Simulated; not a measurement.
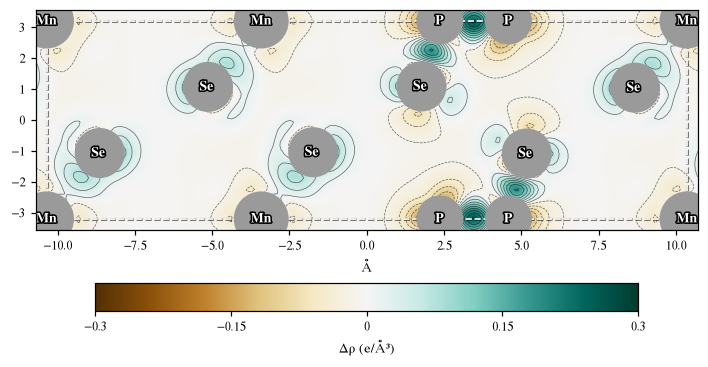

Figure. MnPSe$_{3}$. Bonding charge density, ρ(crystal) − Σ ρ(neutral atoms): a map on the (11̄0) plane of the conventional cell, with grey discs over the atomic cores. Cores are masked to 0.9 Å (Mn), 0.8 Å (P) and 0.8 Å (Se).

Space group R-3; not relaxed (largest force 0.4 eV/Å); spin-polarised. Net moment 9.9 μB in the 10-atom cell of the calculation; other magnetic orders weren't tried. Another magnetic order may lie lower. The cell comes from a database of computed structures, not from a measurement.

Theory: DFT PBE, scalar-relativistic, plane waves, PAW.

In a PAW calculation such maps are meaningful between the atoms, not at the nuclei.

Input file:

```
crystal:
  lattice:
    - [-3.1997804373, 5.5421822904, 0.0]
    - [-6.3995608746, 0.0, 0.0]
    - [-3.1997804373, 1.8473940968, 6.9054975756]
  atoms:
    - { symbol: Mn, position: [0.16761714, 0.16761714, 0.49714858], spin: 4.0 }
    - { symbol: Mn, position: [0.83238286, 0.83238286, 0.50285142], spin: 4.0 }
    - { symbol: P, position: [0.44642061, 0.44642061, 0.66073817] }
    - { symbol: P, position: [0.55357939, 0.55357939, 0.33926183] }
    - { symbol: Se, position: [0.91106699, 0.58485607, 0.25349074] }
    - { symbol: Se, position: [0.2505862, 0.91106699, 0.25349074] }
    - { symbol: Se, position: [0.58485607, 0.2505862, 0.25349074] }
    - { symbol: Se, position: [0.08893301, 0.41514393, 0.74650926] }
    - { symbol: Se, position: [0.7494138, 0.08893301, 0.74650926] }
    - { symbol: Se, position: [0.41514393, 0.7494138, 0.74650926] }
magnetization:
  spin_polarized: true
basis:
  ecutwfc: 500
  fft_grid_basis: typed
kpoints:
  mp_grid: { grid: [6, 6, 6] }
hamiltonian:
  xc: pbe
  pseudopotentials: { kind: paw }
scf:
  occupations: { method: gaussian, width: 0.05 }
output:
  forces: true
  stress: true
  eigenvalues: true
  bader: true
  write_density: true
  volumetric_format: npy
  populations: true
  elf: true
```

Command:

```sh
dft run input.yaml --threads 2 --pin off --max-ram 4096MiB --backend cpu --events-out ev --progress --plain --runs-dir out
```

The picture shows the conventional cell (a = 6.40 Å, b = 6.40 Å, c = 20.72 Å, α = 90.00°, β = 90.00°, γ = 120.00°).

### Describe the bonding charge.

P–Se (2.19 Å): Δρ is +0.18 e/Å³ at the midpoint, with a peak of 0.19 e/Å³ 1.0 Å from P: a build-up of bond charge.
- P–P (2.22 Å): Δρ is +0.25 e/Å³ at the midpoint, where it peaks: a build-up of bond charge.
- Mn–Se (2.73 Å): Δρ is +0.05 e/Å³ at the midpoint.
- Over the whole cell, outside the masked cores, the largest gain, 0.25 e/Å³, lies 1.1 Å from a phosphorus nucleus, and the largest loss lies at the edge of the masked core of P.
- In all about 0.22 e an atom is rearranged against the free atoms.
- Bader charges: Mn +1.04, P +0.38 and Se −0.47 e.

Caution: this solution isn't shown to be the electronic ground state.

Cost of the run: 5.2 min on 2 threads of Arm Neoverse N1, on a shared host, peak memory 1.7 GiB.
